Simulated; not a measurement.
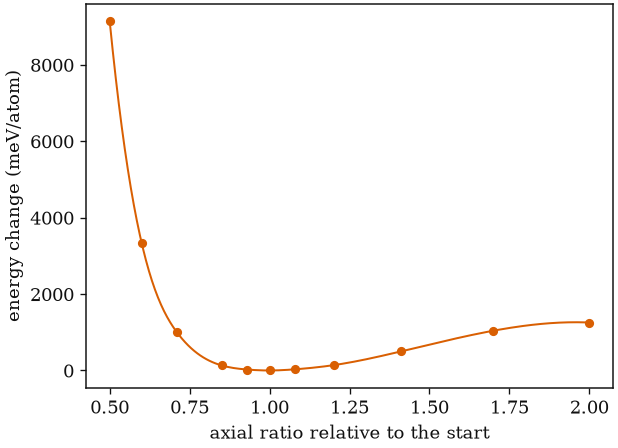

The plot gives the computed energy change against relative axial ratio.

How it was computed, with an electronic-structure code: deformation of a crystal at fixed volume, lengths along the axis scaled against those across it, fractional coordinates fixed, by plane-wave density functional theory with PAW datasets, free energies less that of the undisturbed cell, pressure positive in compression; scalar-relativistic. Level: PBEsol, no spin polarisation.

Q: For which of these solids was it computed?
A. Ta, Im-3m (No. 229), 18.0 Å³/atom, path trigonal
B. TiC, Fm-3m (No. 225), 10.1 Å³/atom, path tetragonal
C. Ge, Cmcm (No. 63), 18.3 Å³/atom, path axial

A: A, Ta: energy change from 0 meV/atom to 9135 meV/atom. The others give: Ge, energy change from −3 meV/atom to 106 meV/atom; TiC, energy change from 0 meV/atom to 2449 meV/atom.

For Ge, limits of the calculation: reference crystal is not relaxed; the atomic fractions, and in a volume scan the shape, are frozen while scaling, which makes layered, chain and framework solids too stiff.

For Ta, limits of the calculation: atoms far too close at some points of the scan; reference crystal is not relaxed.

For TiC, limits of the calculation: atoms far too close at some points of the scan; reference crystal is not relaxed.

Timing: 33 of the runs behind this (PBEsol single point) needed 3.2 to 31 s of wall time each (median 19 s), on one thread of various Arm Neoverse and Intel Xeon processors. Launch command: `dft run input.yaml --threads 1 --pin off --max-ram 2560MiB --backend cpu --events-out ev --progress --plain --runs-dir out`. The hosts were shared, and the program was a development build.
